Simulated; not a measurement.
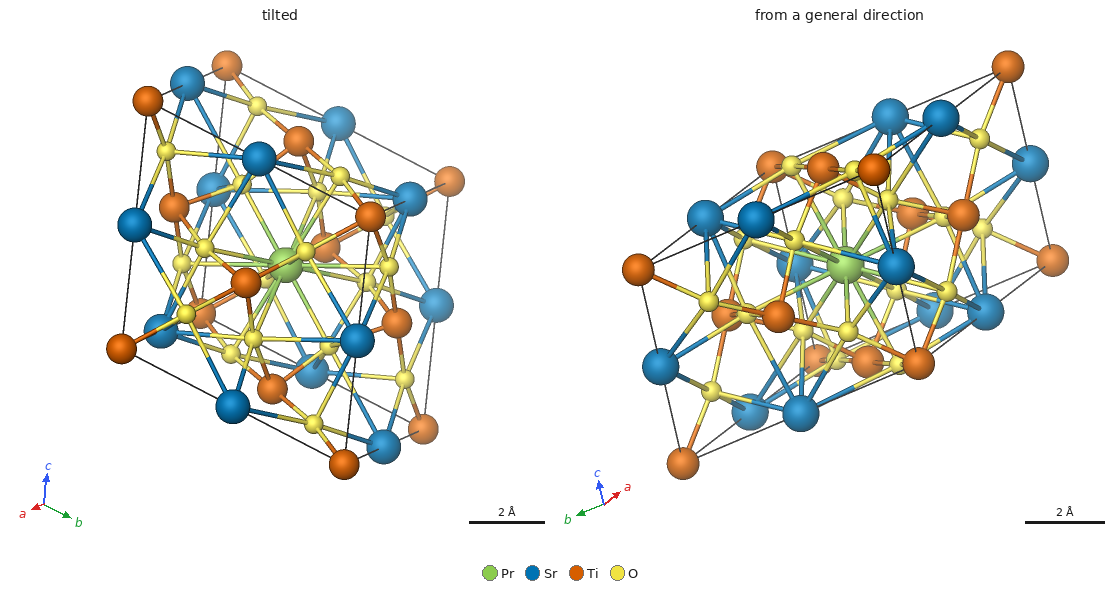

Ball-and-stick drawing of the structure, looking slightly off an axis and from a general direction. The frame is the supercell; atoms at its boundary are shown with their periodic copies. The host is SrTiO$_{3}$, in a cell of 20 sites, and the cell is neutral.

**What kind of defect was put in?**

Praseodymium on a strontium site (a substitutional impurity). It is bonded to twelve O in a distorted cuboctahedral arrangement at about 2.5 to 2.9 Å.

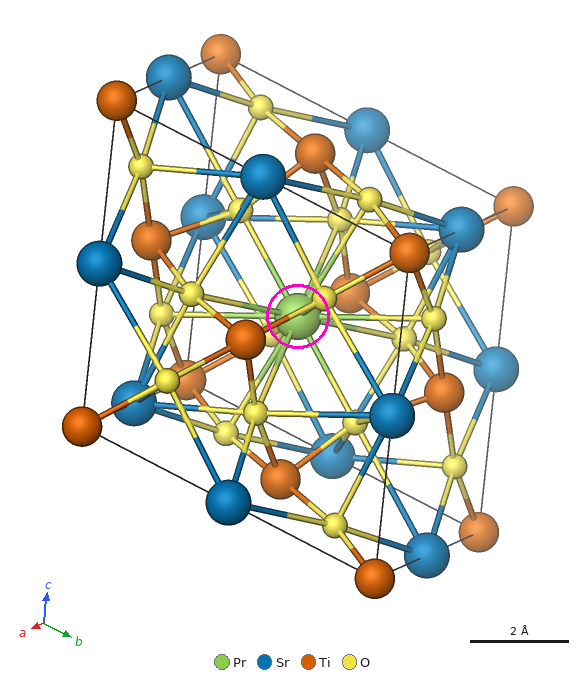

The same cell with a ring at the defect's site.

The atoms were relaxed in the host's cell with DFT PBE+U, scalar-relativistic, plane waves, PAW.

Timing: the PBE+U relaxation behind this (20 atoms in its input) took 54 s of wall time on 8 threads of Arm Neoverse V1, with a peak memory of 1.1 GiB. The machine was shared with other jobs. The program was a development build.
